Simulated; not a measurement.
Structure data:

```cif
data_structure
_symmetry_space_group_name_H-M 'P 1'
_symmetry_Int_Tables_number 1
_cell_length_a 2.5680
_cell_length_b 2.5680
_cell_length_c 18.5806
_cell_angle_alpha 90.000
_cell_angle_beta 90.000
_cell_angle_gamma 60.000
_cell_volume 106.12
loop_
_atom_site_label
_atom_site_type_symbol
_atom_site_fract_x
_atom_site_fract_y
_atom_site_fract_z
_atom_site_occupancy
Cu1 Cu 0.33333 0.33333 0.78212 1
Cu2 Cu 0.33333 0.33333 0.33073 1
Cu3 Cu 0.33333 0.33333 0.55642 1
Cu4 Cu 0.66667 0.66667 0.21788 1
Cu5 Cu 0.66667 0.66667 0.44358 1
Cu6 Cu 0.66667 0.66667 0.66927 1
```

> What does this file describe?

The element is copper. The cell holds six atoms. Cu takes three kinds of site: two a cell with nine Cu at 2.57 Å; two a cell with twelve Cu in an anticuboctahedral arrangement at 2.57 Å; two a cell with twelve Cu in an anticuboctahedral arrangement at 2.57 Å. The contacts within bonding distance build Cu layers parallel to (001).

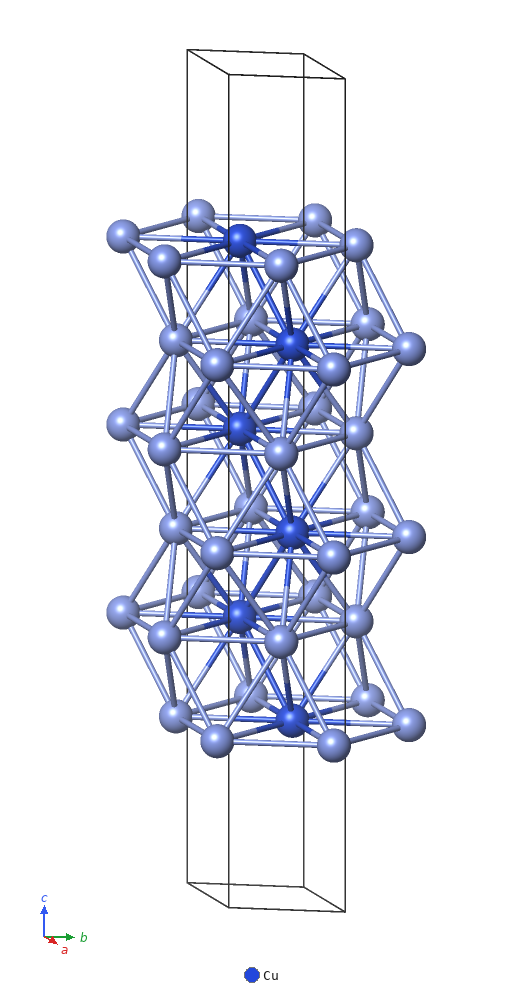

The structure above is drawn in ball-and-stick style and viewed slightly off an axis. The parallelepiped is the simulation cell. Atoms of adjacent cells appear where they bond to atoms in the box, in fainter colours.

The structure was taken from a structure listed in the Materials Project. The crystal was then opened or pressed together across a cut. The program was used for an electronic-structure calculation on it.

Run time: the PBE single point behind this (6 atoms in its input) took 83 s of wall time on 2 threads of Arm Neoverse V1, with a peak memory of 1.5 GiB. Command: `dft run input.yaml --threads 2 --pin off --max-ram 5120MiB --backend cpu --events-out ev --progress --plain --runs-dir out`. The host was shared with other jobs. The program was a development build.
